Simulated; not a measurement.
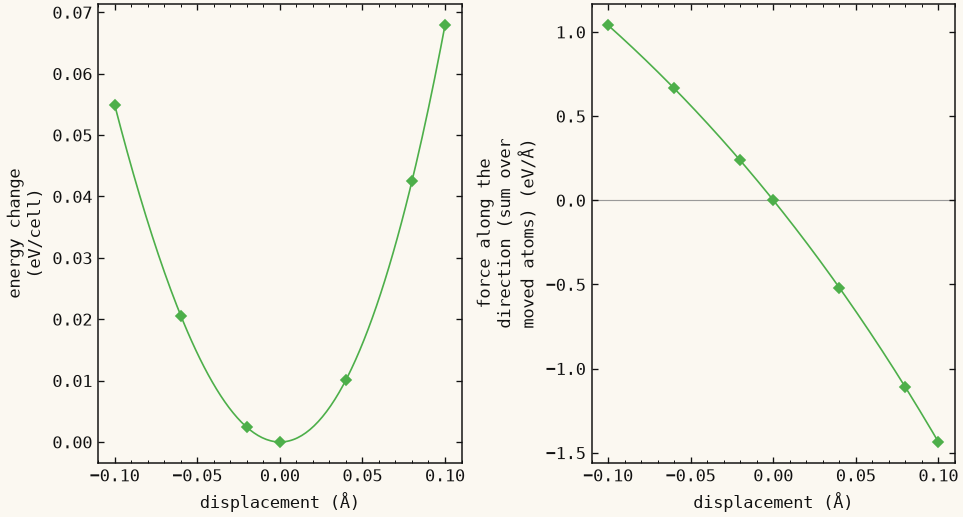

Plotted: energy change and force along the direction (sum over moved atoms) against displacement for WSe₂, space group P6_3/mmc (No. 194).

Starting cell:
```
CELL_PARAMETERS angstrom
3.27903 0.00000 0.00000
-1.63951 2.83972 0.00000
0.00000 0.00000 12.78861
ATOMIC_POSITIONS crystal
W 0.33333 0.66667 0.25000
W 0.66667 0.33333 0.75000
Se 0.33333 0.66667 0.61829
Se 0.66667 0.33333 0.11829
Se 0.33333 0.66667 0.88171
Se 0.66667 0.33333 0.38171
```

How it was computed, with an electronic-structure code: one atom of a crystal moved along a line, all else fixed, by plane-wave density functional theory with PAW datasets, free energies less that of the undisturbed cell; scalar-relativistic. Level: PBE with D3(BJ), no spin polarisation.

- wave cutoff: 420 eV
- k mesh: 12×12×2
- occupations: Gaussian
- smearing width: 0.05 eV
- k shift: (0, 0, 0) (mesh steps)
- start: relaxed
- moved atom: 3
- direction: (−0.647, −0.3735, 0.6647) (Cartesian unit vector)

Is the given structure stable along this path?

Answer. Yes: the energy rises on both sides of the starting structure, which is therefore a minimum along this path.

How does the force along the direction (sum over moved atoms) vary with displacement?

Answer. It falls from 1.04 eV/Å at displacement −0.10 Å to −1.44 eV/Å at 0.10 Å, and changes sign near 0.00 Å.

What does the calculation give for the harmonic force constant k (E = k x²/2 near the start)?

Answer. 12.2 eV/Å².

Cost: 6 of the runs behind this (PBE+D3(BJ) single point; inputs of 6 atoms) took 11 to 71 s of wall time each (median 52 s), on 1 to 2 threads of Arm Neoverse V1 or Intel Xeon at 2.7 GHz. Launch command of the longest: `dft run input.yaml --threads 1 --pin off --max-ram 2560MiB --backend cpu --events-out ev --progress --plain --runs-dir out`. The hosts were shared, and the program was a development build.
